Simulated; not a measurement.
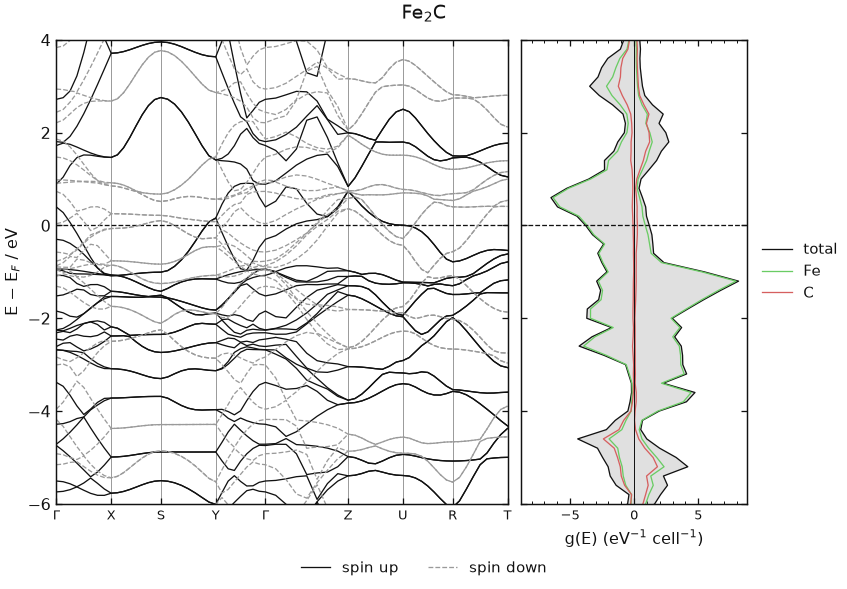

Band structure and density of states. Energies are counted from the Fermi level. The path runs straight from each named point to the next. The partial curves are projected on Löwdin-orthogonalised atomic shells. Spin-down states are drawn negative.

Calculation on Fe₂C, space group Pnnm (No. 58), 6 atoms in the cell.

Computed with an electronic-structure code: DFT, PBE, PAW with the program's default frozen-core files, scalar-relativistic, spin-polarised, 7×6×10 k mesh, 420 eV cutoff.

Is there a gap at the Fermi level?

A metal: 2 spin-up and 5 spin-down bands cross the Fermi level along this path.

Which levels at R lie nearest to the Fermi level?

At R the nearest levels lie 0.56 eV below and 0.40 eV above the Fermi level.

Time and hardware: the run behind this (6 atoms in its input) needed 41 s of wall time on 2 threads (processor not recorded). The program was a development build.
